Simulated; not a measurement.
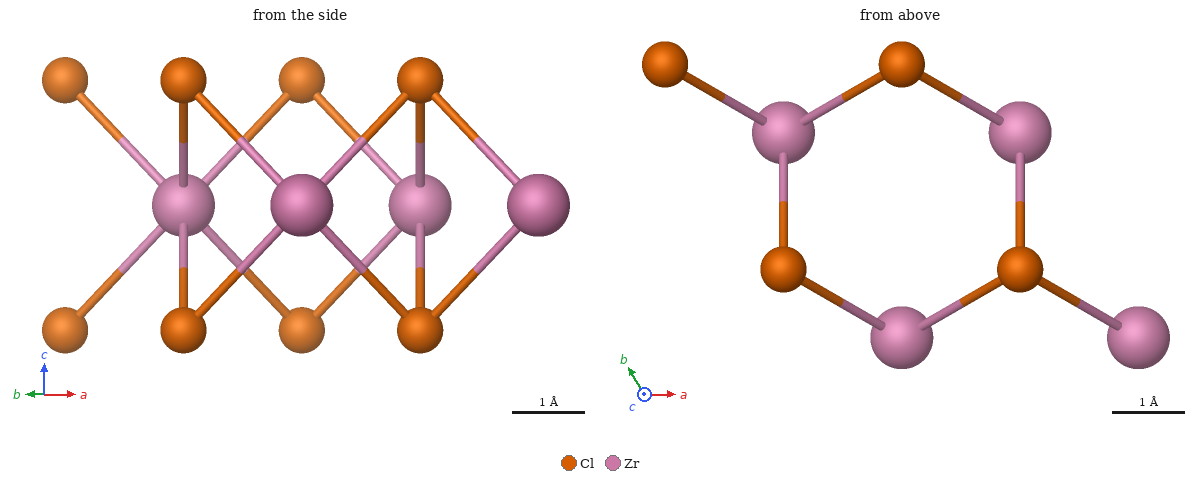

A ball-and-stick picture of a periodic sheet, seen from the side and from above. The surface normal points up in side views; the vacuum is left out. 2×2 cells are drawn in the plane, with atoms at the edges repeated.

The cell holds 1 Zr, 2 Cl.

### Are the two faces alike, and what ends them?

The top face ends in Cl, the bottom face in Cl. The two faces are alike.

### Estimate the thickness.

About 3.5 Å from the lowest to the highest atom.

### Give the sequence of planes from the top.

Three planes: Cl / Zr / Cl.

### Describe the coordination and connectivity.

The neighbours of Cl are three Zr in a trigonal pyramidal arrangement at about 2.6 Å. The Zr atoms are each bonded to six Cl in a trigonal prismatic arrangement at about 2.6 Å. Some metal-metal contacts may not be counted. The contacts within bonding distance build ZrCl2 layers parallel to the surface.

The model was built from a structure based on an entry of the Crystallography Open Database, from which a slab or single sheet was cut. The cell was then strained or its atoms displaced on purpose. The atoms were relaxed in a fixed cell with DFT PBE+D3(BJ), scalar-relativistic, plane waves, PAW.

The PBE+D3(BJ) relaxation behind this (3 atoms in its input) took 31 s (wall time) on one thread (processor not recorded). The program was a development build.
